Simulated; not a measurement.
**SnO₂: field-gradient calculation (part 1 of 2)**

- system: SnO₂ (12 atoms in the cell)
- method: DFT, revPBE, plane waves, PAW, no spin polarisation

The structure derives from a Materials Project entry. Figures and captions count atoms from 1; the log counts them from 0 in places.

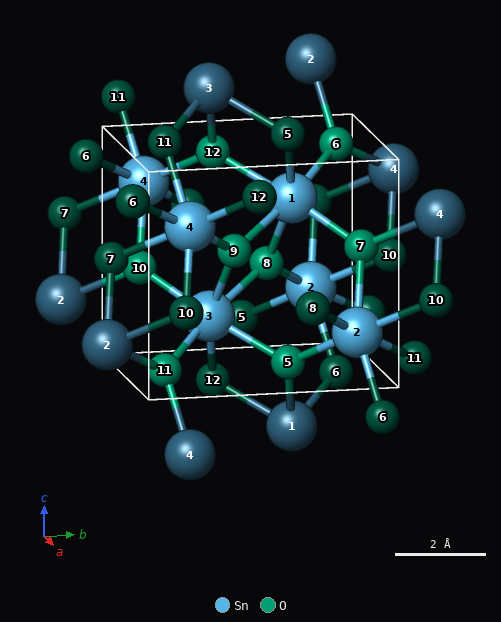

**Figure 1.** The input geometry (ball-and-stick view of the cell of the calculation, seen slightly off an axis; neighbours outside the cell are drawn fainter; atoms are numbered from 1 in the order of the input). Near neighbours in the crystal (not all of them lie inside the picture): Sn has 6 O at 2.04 to 2.11 Å; O has 3 Sn at 2.04 to 2.11 Å.

### Results in brief

```json
{"quantity": "outcome", "value": "converged"}
{"quantity": "space group (tolerance 0.01 Å)", "value": "Pbcn (60)"}
{"quantity": "electrons treated", "value": "104"}
{"quantity": "free energy", "value": "−28669.7564 eV"}
{"quantity": "Fermi energy", "value": "10.086 eV"}
{"quantity": "gap on the k-point mesh", "value": "1.43 eV"}
{"quantity": "pressure", "value": "10.06 GPa"}
{"quantity": "field gradient V_zz (10²¹ V/m²)", "value": "Sn −2.83, Sn −2.83, Sn −2.83, Sn −2.83, O −10.60, O −10.60, O −10.60, O −10.60 (the first 8 of 12 sites)"}
{"quantity": "largest force (length of the vector)", "value": "0.110 eV/Å"}
{"quantity": "hardware", "value": "1 thread of AMD EPYC (Zen 4), 64 GiB of memory available, shared host"}
{"quantity": "wall time", "value": "34 s"}
{"quantity": "peak memory", "value": "0.64 GiB"}
```

### Notes

Settings noted for this run: hamiltonian.xc = "revpbe", crystal.symmetry = {"detect": false}. The program warns: the field gradients leave out spin–orbit coupling. The cell is under a pressure of 10.1 GPa at this level, so it is not at its volume of zero pressure.

### The input
```yaml
crystal:
  lattice:
    - [4.73514617, 0.0, 0.0]
    - [0.0, 5.75091223, 0.0]
    - [0.0, 0.0, 5.24711425]
  atoms:
    - { symbol: Sn, position: [0.5, 0.66544775, 0.75] }
    - { symbol: Sn, position: [0.0, 0.83455225, 0.25] }
    - { symbol: Sn, position: [0.5, 0.33455225, 0.25] }
    - { symbol: Sn, position: [0.0, 0.16544775, 0.75] }
    - { symbol: O, position: [0.73030504, 0.60712347, 0.07860358] }
    - { symbol: O, position: [0.23030504, 0.89287653, 0.92139642] }
    - { symbol: O, position: [0.76969496, 0.89287653, 0.57860358] }
    - { symbol: O, position: [0.26969496, 0.60712347, 0.42139642] }
    - { symbol: O, position: [0.73030504, 0.39287653, 0.57860358] }
    - { symbol: O, position: [0.23030504, 0.10712347, 0.42139642] }
    - { symbol: O, position: [0.76969496, 0.10712347, 0.07860358] }
    - { symbol: O, position: [0.26969496, 0.39287653, 0.92139642] }
  symmetry: { detect: false }
kpoints:
  mp_grid: { grid: [5, 4, 5] }
scf:
  occupations: { method: fermi_dirac, width: 0.02 }
hamiltonian:
  xc: revpbe
  pseudopotentials: { kind: paw }
output:
  forces: true
  stress: true
  populations: true
  efg:
    quadrupole_moments_barn: { Sn: -0.132, O: -0.02558 }
    contact_densities: true
  write_density: true
  write_potential: true
  elf: true
  volumetric_format: npy
```

Run as:
```bash
dft run input.yaml --threads 1 --pin off --max-ram 2560MiB --backend cpu --events-out ev --progress --plain --runs-dir out
```

### The program's output
```
Sn: output.efg is read without spin–orbit coupling, which moves field gradients at and beside such atoms by some per cent and up to a factor of two; PAW files take it under magnetization.noncollinear and magnetization.spin_orbit
Engine: dft, x86_64-unknown-linux-gnu
Pseudopotentials: kind: paw
Pseudopotential: Sn, paw, valence charge 14, recommended cutoff 420 eV (normal), Sn.paw
Pseudopotential: O, paw, valence charge 6, recommended cutoff 420 eV (normal), O.paw
Functional definition: revPBE
  parameter kappa = 1.245
  parameter beta = 0.06672455060314922
  exchange = pbe_x(kappa = kappa, mu = beta*pi^2/3)
  correlation = pbe_c(beta = beta)
Crystal: 12 atoms, lattice volume = 142.886 Å³
Basis set: ecut = 420 eV, 2809 PW (Γ), exchange–correlation on 64×80×72 points (8 copies of the dense FFT grid, shifted against one another)
Bands: 64, of which v1, the nominal top of the filled ones, is band 52 counted from 1 (51 counted from 0)
Symmetry: 1 space group operations
k-points: 51 of 100 (time reversal used)
Non-local potential: Sn, projectors of the file, l = 0: 2, l = 1: 2, l = 2: 2, l = 3: 2
Non-local potential: O, projectors of the file, l = 0: 2, l = 1: 2, l = 2: 1
PAW form: soft (Blöchl's): semilocal exchange-correlation on the pseudo side does not see the compensation charge
PAW frozen core: Sn, regenerated for the run's functional, and the local potential with it (the file was generated under x = pbe(κ = 0.804, μ = 0.2195149727645171), c = pbe(β = 0.06672455060314922))
PAW frozen core: O, regenerated for the run's functional, and the local potential with it (the file was generated under x = pbe(κ = 0.804, μ = 0.2195149727645171), c = pbe(β = 0.06672455060314922))
PAW one-centre angular grid: Sn, 590 points (default); XC on 64 Gauss nodes
PAW one-centre angular grid: O, 110 points (default); XC on 64 Gauss nodes
Initial density: superposition of atomic densities (neutral atoms: chi_scale 0, normalization atom), corrected by the library's trained network
Initial wavefunctions: pseudopotential atomic-orbital guess
Functional: x = revpbe(κ = 1.245, μ = 0.2195149727645171), c = pbe(β = 0.06672455060314922)
SCF iter   1: F=—  HF=-28669.755142 eV  |F-HF|=—  |Δ(HF+E_count)|=         —  Δρ=3.27e-3  dr2=9.67e-3  ethr=1.77e-3  ⟨swp⟩=6.5  Hψ=13425  notcnv=0  defer=36
preconditioner: auto → Resta (q_TF=auto, 2.588 Å⁻¹)  ε∞=3.6  [insulator: Δε(μ)=1.446 eV  Ē_g=19.707 eV  σ=0.020 eV  W_gap=1.00  n_scr=38 (ndim 8)  ℏωp=31.7 eV  f_vac=0.028  D(μ)=0.00/eV (n_scr^D=0)  ε∞_Penn≈3.6]
SCF iter   2: F=—  HF=-28669.755752 eV  |F-HF|=—  |Δ(HF+E_count)|=   6.10e-4  Δρ=1.57e-3  dr2=1.80e-3  ethr=9.30e-6  ⟨swp⟩=2.1  Hψ=6647  notcnv=0  defer=401
SCF iter   3: F=—  HF=-28669.756264 eV  |F-HF|=—  |Δ(HF+E_count)|=   5.12e-4  Δρ=3.68e-4  dr2=1.13e-4  ethr=1.73e-6  ⟨swp⟩=2.3  Hψ=5548  notcnv=0  defer=401
SCF iter   4: F=—  HF=-28669.756320 eV  |F-HF|=—  |Δ(HF+E_count)|=   5.57e-5  Δρ=6.23e-5  dr2=3.79e-6  ethr=1.09e-7  ⟨swp⟩=3.0  Hψ=6382  notcnv=0  defer=401
SCF iter   5: F=—  HF=-28669.756391 eV  |F-HF|=—  |Δ(HF+E_count)|=   7.10e-5  Δρ=3.93e-5  dr2=1.87e-6  ethr=3.64e-9  ⟨swp⟩=2.0  Hψ=4495  notcnv=0  defer=401
SCF iter   6: F=—  HF=-28669.756391 eV  |F-HF|=—  |Δ(HF+E_count)|=   1.83e-7  Δρ=9.29e-6  dr2=1.26e-7  ethr=1.80e-9  ⟨swp⟩=2.0  Hψ=4243  notcnv=0  defer=401
SCF iter   7: F=-28669.756391 eV  HF=-28669.756391 eV  |F-HF|=3.02e-9  |Δ(HF+E_count)|=   1.84e-7  Δρ=4.63e-6  dr2=2.85e-8  ethr=9.62e-11  ⟨swp⟩=16.4  Hψ=25776  notcnv=0
SCF 1 converged in 7 iterations: F = -28669.756391 eV  dr2 = 2.85e-8
  greatest PAW one-centre occupation: 0.996 electrons in one spin orbital (limit 2), on the Sn atom at site 1 (counted from 0), in its partial waves of l = 2
```

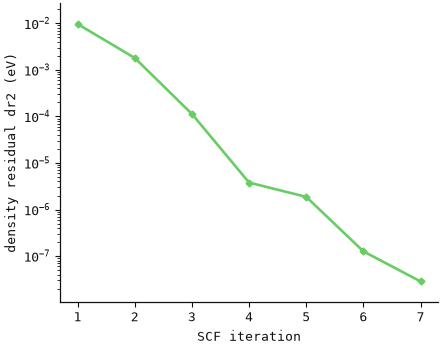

**Figure 2.** Convergence of the self-consistent field: density residual dr2 against the SCF iteration. The residual falls at every step.

```
SCF converged after 7 iterations
Free energy (F): -28669.756391 eV
Harris-Foulkes:  -28669.756391 eV  (|F-HF|=3.02e-9)
Internal energy: -28669.756391 eV  (E = F + TS)
E sigma→0 (E₀):  -28669.756391 eV
Fermi energy:    10.085657 eV
--- Per-component energies (eV) ---
  E_band       = -213.118406
  E_kinetic    = 2167.590820
  E_local      = -5587.998028  (includes V_loc(G=0)·N_el)
  E_nonlocal   = 261.935801
  E_hartree    = 2925.256836
  E_xc         = -2112.989845
  E_vxc        = -1126.017528  (∫ρ·V_xc dr)
  E_paw        = -17890.684053  (= ΣΔE_a)
  E_vpaw       = -1779.163167  (= ΣTr[D̂ρ^β])
  E_aug_tail   = 0.019641  (compensation charges beyond the density's cutoff)
  E_ewald      = -8432.839844
  E_core_change = -0.047718  (= ΣΔE_core)
  E_smearing   = -0.000000  (= −TS)
  E_closure    = 0.000000  (closes the sum)
  Σ components = -28669.756391   (vs F -28669.756391, Δ=0.00e0)
--- Forces (eV/Å), atoms counted from 1 ---
  atom   1  Sn    -0.00000452     0.05052146     0.00000044
  atom   2  Sn     0.00000605    -0.05052415    -0.00000803
  atom   3  Sn     0.00000512    -0.05052390    -0.00000061
  atom   4  Sn    -0.00000458     0.05051869     0.00001323
  atom   5  O      0.08721414    -0.06363167    -0.02346985
  atom   6  O      0.08721245     0.06362424     0.02347166
  atom   7  O     -0.08721905     0.06363731    -0.02346726
  atom   8  O     -0.08721562    -0.06362877     0.02346606
  atom   9  O      0.08721488     0.06363193    -0.02346773
  atom  10  O      0.08722044    -0.06363279     0.02346432
  atom  11  O     -0.08721295    -0.06362094    -0.02347039
  atom  12  O     -0.08721508     0.06362567     0.02346947
  max |Σ_I F_I| component: 2.93e-6 eV/Å
--- Stress (GPa, compression-positive) ---
        9.763625       0.000030      -0.000001
        0.000030      10.063353       0.000010
       -0.000001       0.000010      10.354607
  P = ⅓ Tr σ = 10.0605 GPa (100.605 kbar)
--- PAW observables at the nuclei: V_zz in 10²¹ V/m², potentials from the cell's mean, atoms counted from 1 ---
  atom   1  Sn V_zz =    -2.828991   η = 0.6274   by run symmetry: not_imposed   C_q = +9.0294 MHz
            electrostatic potential = -8174.705407 V   contact ρ = 1236795.285647 e/Å³
  atom   2  Sn V_zz =    -2.828982   η = 0.6274   by run symmetry: not_imposed   C_q = +9.0294 MHz
            electrostatic potential = -8174.705399 V   contact ρ = 1236795.285642 e/Å³
  atom   3  Sn V_zz =    -2.828992   η = 0.6274   by run symmetry: not_imposed   C_q = +9.0294 MHz
            electrostatic potential = -8174.705414 V   contact ρ = 1236795.285614 e/Å³
  atom   4  Sn V_zz =    -2.828990   η = 0.6274   by run symmetry: not_imposed   C_q = +9.0294 MHz
            electrostatic potential = -8174.705401 V   contact ρ = 1236795.285627 e/Å³
  atom   5  O  V_zz =   -10.602664   η = 0.4165   by run symmetry: not_imposed   C_q = +6.5580 MHz
            electrostatic potential = -627.346777 V   contact ρ = 2160.244420 e/Å³
  atom   6  O  V_zz =   -10.602654   η = 0.4165   by run symmetry: not_imposed   C_q = +6.5580 MHz
            electrostatic potential = -627.346954 V   contact ρ = 2160.244462 e/Å³
  atom   7  O  V_zz =   -10.602684   η = 0.4165   by run symmetry: not_imposed   C_q = +6.5580 MHz
            electrostatic potential = -627.346543 V   contact ρ = 2160.244374 e/Å³
  atom   8  O  V_zz =   -10.602662   η = 0.4165   by run symmetry: not_imposed   C_q = +6.5580 MHz
            electrostatic potential = -627.346833 V   contact ρ = 2160.244441 e/Å³
  atom   9  O  V_zz =   -10.602669   η = 0.4165   by run symmetry: not_imposed   C_q = +6.5580 MHz
            electrostatic potential = -627.346719 V   contact ρ = 2160.244415 e/Å³
  atom  10  O  V_zz =   -10.602678   η = 0.4165   by run symmetry: not_imposed   C_q = +6.5580 MHz
            electrostatic potential = -627.346635 V   contact ρ = 2160.244394 e/Å³
  atom  11  O  V_zz =   -10.602648   η = 0.4165   by run symmetry: not_imposed   C_q = +6.5580 MHz
            electrostatic potential = -627.346999 V   contact ρ = 2160.244474 e/Å³
  atom  12  O  V_zz =   -10.602658   η = 0.4165   by run symmetry: not_imposed   C_q = +6.5580 MHz
            electrostatic potential = -627.346893 V   contact ρ = 2160.244445 e/Å³
--- Band table (eV; the first three rows and the last of 51) ---
  k-point 0: bands = ["-11.3577", "-11.2196", "-11.1392", "-10.8452", "-10.7196", "-10.5523", "-10.4539", "-10.4404", "-10.4054", "-10.3639", "-10.3442", "-10.3419", "-10.3085", "-10.3032", "-10.2699", "-10.2587", "-10.2524", "-10.2473", "-10.2400", "-10.2207", "-9.3377", "-7.7109", "-7.4680", "-7.3481", "-7.1157", "-5.9814", "-5.9259", "-5.7472", "1.6451", "2.6650", "2.8475", "4.3206", "4.7194", "5.0296", "5.3009", "6.4970", "6.5145", "6.5171", "6.6702", "7.1881", "7.3585", "7.3679", "8.0023", "8.0202", "8.2676", "8.4781", "8.7545", "8.7635", "8.7816", "9.2028", "9.2358", "9.3389", "10.7816", "15.5973", "15.6685", "16.2779", "16.4747", "17.3578", "18.1100", "19.5050", "19.6507", "19.7871", "20.3264", "20.8083"]
```
